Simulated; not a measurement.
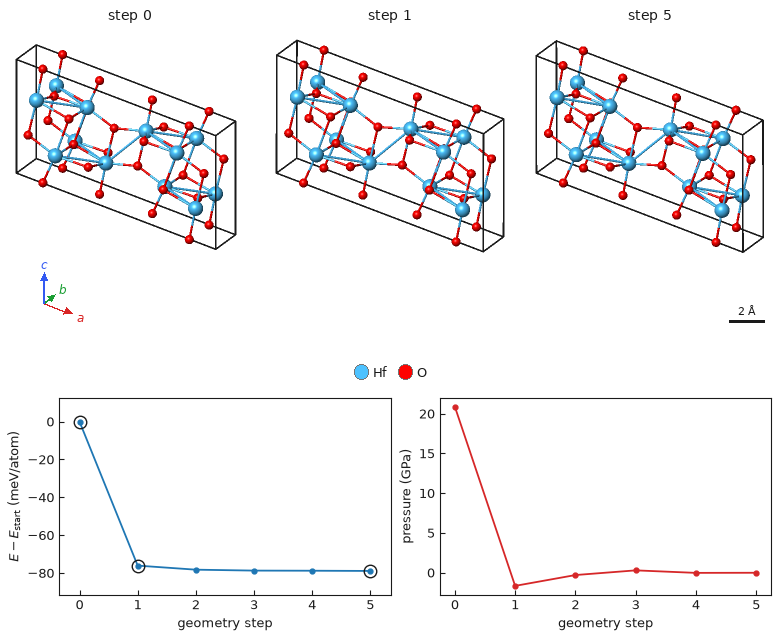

Frames of a relaxation of solid HfO$_{2}$ (a generated structure, set up in C2/m) (coarse preliminary run), marked on the history of the run. Style: ball-and-stick. Shown: the conventional cell (2 times the calculation's cell), slightly off an axis. Lengths and directions refer to the drawn axes.

Case: Ti → Hf on all its sites, cell and atoms relaxed.

Theory: DFT r2SCAN, scalar-relativistic, plane waves, PAW.

Input file:
```yaml
crystal:
  lattice:
    - [6.3339213506, -1.9441403961, 0.0012911791]
    - [6.3339213506, 1.9441403961, 0.0012911791]
    - [-1.9835119789, 0.0, 6.4802567308]
  atoms:
    - { symbol: Hf, position: [0.8050747106, 0.8050747106, 0.7168550108] }
    - { symbol: Hf, position: [0.1008921208, 0.1008921208, 0.7080743034] }
    - { symbol: Hf, position: [0.1949252894, 0.1949252894, 0.2831449892] }
    - { symbol: Hf, position: [0.8991078792, 0.8991078792, 0.2919256966] }
    - { symbol: O, position: [0.0588321481, 0.0588321481, 0.3733996676] }
    - { symbol: O, position: [0.639679087, 0.639679087, 0.7065515619] }
    - { symbol: O, position: [0.1323972534, 0.1323972534, 0.0036720056] }
    - { symbol: O, position: [0.9411678519, 0.9411678519, 0.6266003324] }
    - { symbol: O, position: [0.7369740652, 0.7369740652, 0.3476085161] }
    - { symbol: O, position: [0.8676027466, 0.8676027466, 0.9963279944] }
    - { symbol: O, position: [0.2630259348, 0.2630259348, 0.6523914839] }
    - { symbol: O, position: [0.360320913, 0.360320913, 0.2934484381] }
basis:
  ecutwfc: 500
kpoints:
  mp_grid: { grid: [6, 6, 4] }
hamiltonian:
  xc: r2scan
scf:
  occupations: { method: gaussian, width: 0.1 }
output:
  forces: true
  stress: true
  eigenvalues: true
relax:
  adjacent_minimum: "off"
  f_tol: 0.05
  max_steps: 60
  cell: { stress_tol: 0.5 }
```

Launched with:
```bash
dft run input.yaml --threads 2 --pin off --max-ram 5120MiB --backend cpu --events-out ev --progress --plain --runs-dir out
```

Question: What happens along the run?

Answer: The run was cut off at its time limit before it had confirmed the relaxation, so the last structure need not be the relaxed one. The largest moves relative to the cell, 0.047 Å, are those of O6 and O12. O12 goes along [−3 0 −1]. Largest moves by element: O 0.047 Å, Hf 0.045 Å. The drawn cell changes as follows: a 12.668 → 13.135 Å (+3.7 %), b 3.888 → 3.963 Å (+1.9 %), c 6.777 → 6.996 Å (+3.2 %), β 107.0° → 107.2°; the volume changes by +9.0 %. Among the contacts that change: Hf2–Hf4 3.205 → 3.338 Å, Hf1–Hf2 3.222 → 3.349 Å, Hf1–Hf4 3.423 → 3.514 Å, Hf1–O10 1.827 → 1.914 Å. Among the angles between lasting bonds that change: Hf4–O12–Hf4 151.5° → 148.3°, Hf1–O11–Hf1 146.7° → 144.2°. The space group stays C2/m (No. 12). Over 5 geometry steps the energy falls by 78.9 meV per atom. The largest force component goes from 1.5 to 0.01 eV/Å. The pressure goes from 20.88 to −0.01 GPa. From step 0 to 1: O atoms move most (0.04 Å), volume +10.2 %, energy −76.1 meV per atom. From step 1 to 5: O atoms move most (0.03 Å), volume −1.1 %, energy −2.8 meV per atom.

```json
{"step": "0", "E − E(0), meV/atom": "0.00", "largest force component, eV/Å": "1.5482", "pressure, GPa": "20.88", "volume, Å³/atom": "13.301"}
{"step": "1", "E − E(0), meV/atom": "-76.06", "largest force component, eV/Å": "0.5006", "pressure, GPa": "-1.66", "volume, Å³/atom": "14.654"}
{"step": "2", "E − E(0), meV/atom": "-78.21", "largest force component, eV/Å": "0.2753", "pressure, GPa": "-0.30", "volume, Å³/atom": "14.529"}
{"step": "3", "E − E(0), meV/atom": "-78.69", "largest force component, eV/Å": "0.1135", "pressure, GPa": "0.29", "volume, Å³/atom": "14.478"}
{"step": "4", "E − E(0), meV/atom": "-78.76", "largest force component, eV/Å": "0.0745", "pressure, GPa": "-0.02", "volume, Å³/atom": "14.496"}
{"step": "5", "E − E(0), meV/atom": "-78.88", "largest force component, eV/Å": "0.0104", "pressure, GPa": "-0.01", "volume, Å³/atom": "14.496"}
```

Timing: the r2SCAN cell relaxation behind this (12 atoms in its input) was stopped at its time limit after 4.2 min of wall time on 2 threads of virtual AMD Turin (Zen 5), with a peak memory of 1.5 GiB. The host was shared, so the time is rough. The program was a development build.
